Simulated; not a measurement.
A periodic structure is given below.

```yaml
crystal:
  lattice:
    - [5.93663, 0.00000, 0.00000]
    - [0.00000, 5.93663, 0.00000]
    - [0.00000, 0.00000, 9.57131]
  atoms:
    - { symbol: Ge, position: [0.00000, 0.50000, 0.25000] }
    - { symbol: Ge, position: [0.00000, 0.00000, 0.00000] }
    - { symbol: Se, position: [0.25000, 0.26204, 0.37500] }
    - { symbol: Se, position: [0.76204, 0.25000, 0.12500] }
    - { symbol: Se, position: [0.23796, 0.75000, 0.12500] }
    - { symbol: Se, position: [0.75000, 0.73796, 0.37500] }
    - { symbol: Ge, position: [0.50000, 0.00000, 0.75000] }
    - { symbol: Ge, position: [0.50000, 0.50000, 0.50000] }
    - { symbol: Se, position: [0.75000, 0.76204, 0.87500] }
    - { symbol: Se, position: [0.26204, 0.75000, 0.62500] }
    - { symbol: Se, position: [0.73796, 0.25000, 0.62500] }
    - { symbol: Se, position: [0.25000, 0.23796, 0.87500] }
```

Summarise the structure in words.

Answer. The structure is one of GeSe$_{2}$. Space group I-42d (No. 122), lattice body-centred tetragonal. One cell contains 4 Ge, 8 Se, 12 atoms in all. The polyhedra are GeSe4 tetrahedra; they share corners. The Ge atoms are each bonded to four Se in a distorted tetrahedral arrangement at 2.37 Å. Se bonds to two Ge in a bent arrangement at 2.37 Å. The bonds build a three-dimensional framework.

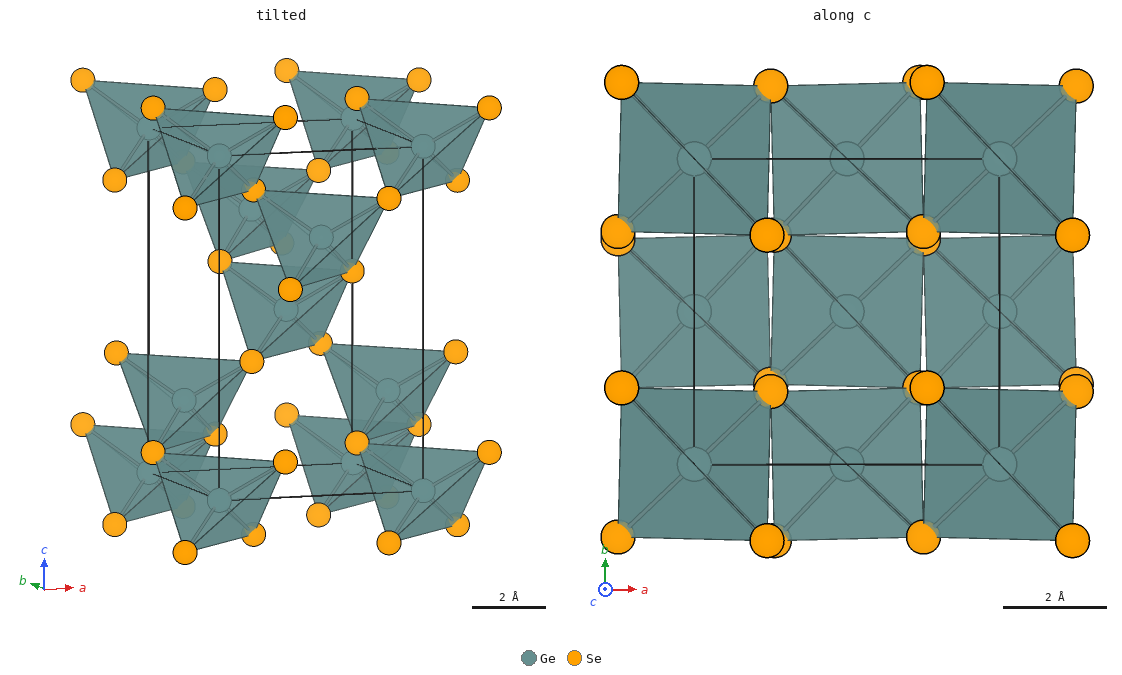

An orthographic polyhedral view of the structure, slightly off an axis and along the c axis. The conventional unit cell is drawn as a box. Some neighbours outside the box are added.

The cell started as a structure listed in the Materials Project. Earlier steps of the study may have refined or changed the cell and positions. It was run through an electronic-structure code as a DFT input.

A run of the PBE single point behind this (6 atoms in its input) needed 4.4 s (wall time) on 4 threads of Arm Neoverse N1, with a peak memory of 0.56 GiB. Launch command: `dft run input.yaml --threads 4 --pin off --max-ram 5120MiB --backend cpu --events-out ev --progress --plain --runs-dir out`. The host was shared, and the program was a development build.
